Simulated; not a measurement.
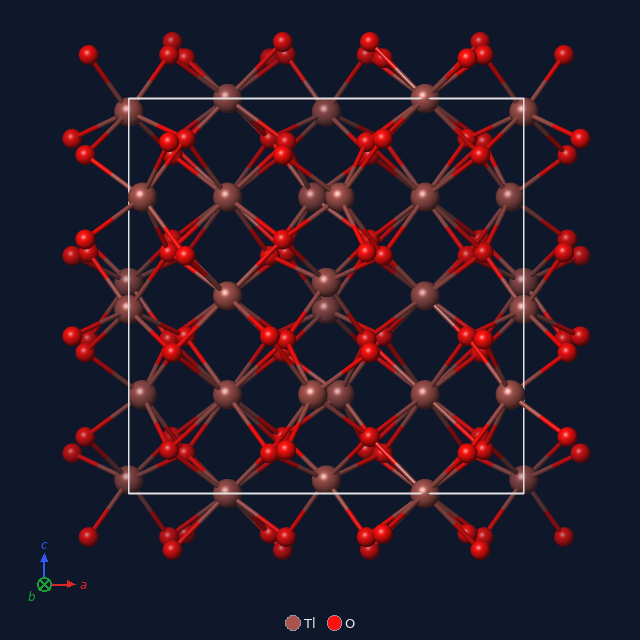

View along the b axis, drawn as a ball-and-stick model. Lines trace the edges of the conventional unit cell. A few atoms beyond the faces are included.

Lattice: a = 10.536 Å, b = 10.536 Å, c = 10.536 Å, α = 90.00°, β = 90.00°, γ = 90.00°.

The composition is Tl₂O₃.

Question: To which lattice type does it belong?

Answer: Body-centred cubic.

Question: Which atoms are bonded to O?

Answer: Each O has four Tl in a distorted tetrahedral arrangement at about 2.2 to 2.4 Å.

Question: What are the neighbours of Tl?

Answer: Each Tl has six O at about 2.2 to 2.4 Å.

Question: How do the bonded atoms link up through the crystal?

Answer: The bonds build a three-dimensional framework.

Its origin is a structure as deposited in the Crystallography Open Database. Earlier steps of the study may have refined or changed the cell and positions. It was the input of a calculation with the program.

At this level of theory the cell isn't at rest (compressed, at 11 GPa and force components up to 1.2 eV/Å), so its distances can differ from those at equilibrium, the more so the softer the solid.

The run behind this (40 atoms in its input) needed 2.7 min of wall time on one thread of Arm Neoverse V1. Launch command: `dft run input.yaml --threads 1 --pin off --max-ram 3072MiB --backend cpu --events-out ev --progress --plain --runs-dir out`. The host was shared with other jobs. The program was a development build.
